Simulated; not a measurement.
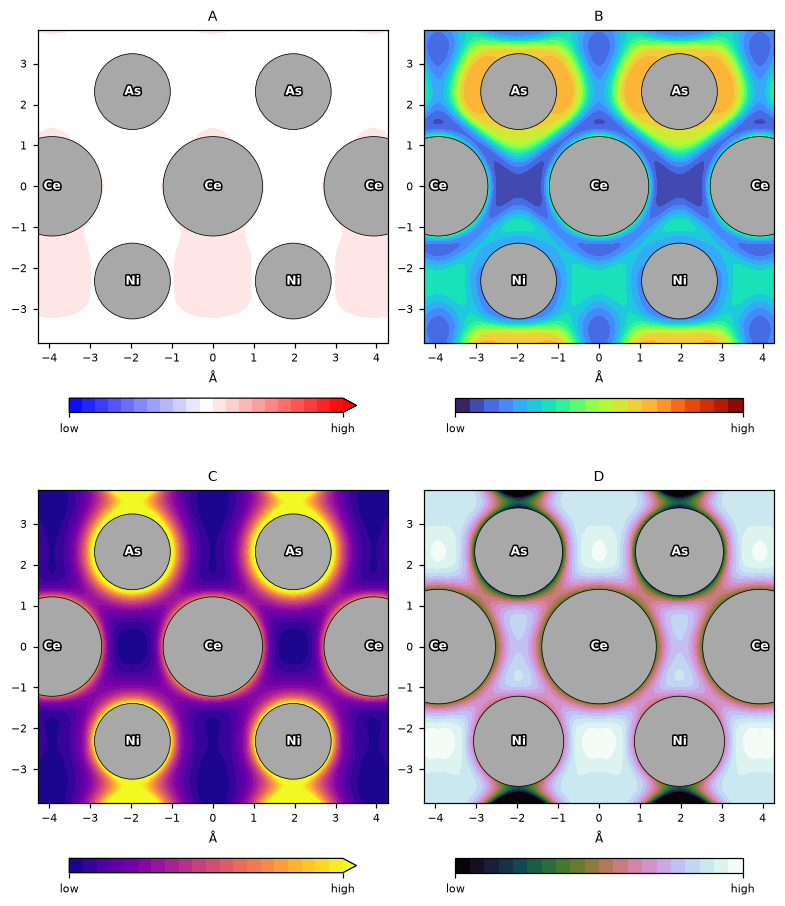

CeNiAs: 4 fields on the (110) plane of the conventional cell, with unlabelled colour scales. Grey discs cover the atomic cores.

Space group P-6m2; a cell that goes back to a database of computed crystals (as listed there, or changed since), not necessarily the ambient phase; computed pressure about 7 GPa in this cell; the SCF solution may not be the lowest one; no Hubbard U on the f states and no spin–orbit coupling; spin-polarised.

These are results of Kohn-Sham DFT of a periodic cell, PBE, built-in PAW, not measurements.

> Match the panels to the quantities (electron localisation function, electrostatic potential energy of an electron, spin density and valence pseudo-density).

Panel A: spin density (confined to the magnetic sites and close to zero elsewhere). Panel B: electron localisation function. Panel C: valence pseudo-density. Panel D: electrostatic potential energy of an electron (low next to the atoms, rising into the space between them). From the grid: Ce–As (3.04 Å): ρ at the midpoint is about 0.22 e/Å³; the ELF is about 0.15 at the midpoint. Ce–Ni (3.04 Å): ρ is about 0.2 e/Å³ halfway; the ELF is about 0.20 at the midpoint; no shared electron pair shows on this line.

The PBE single point behind this (3 atoms in its input) took 18 s of wall time on 2 threads of Intel Xeon at 2.8 GHz (Skylake/Cascade Lake), with a peak memory of 0.56 GiB. Command: `dft run input.yaml --threads 2 --pin off --max-ram 5120MiB --backend cpu --events-out ev --progress --plain --runs-dir out`. The host was shared with other jobs. The program was a development build.
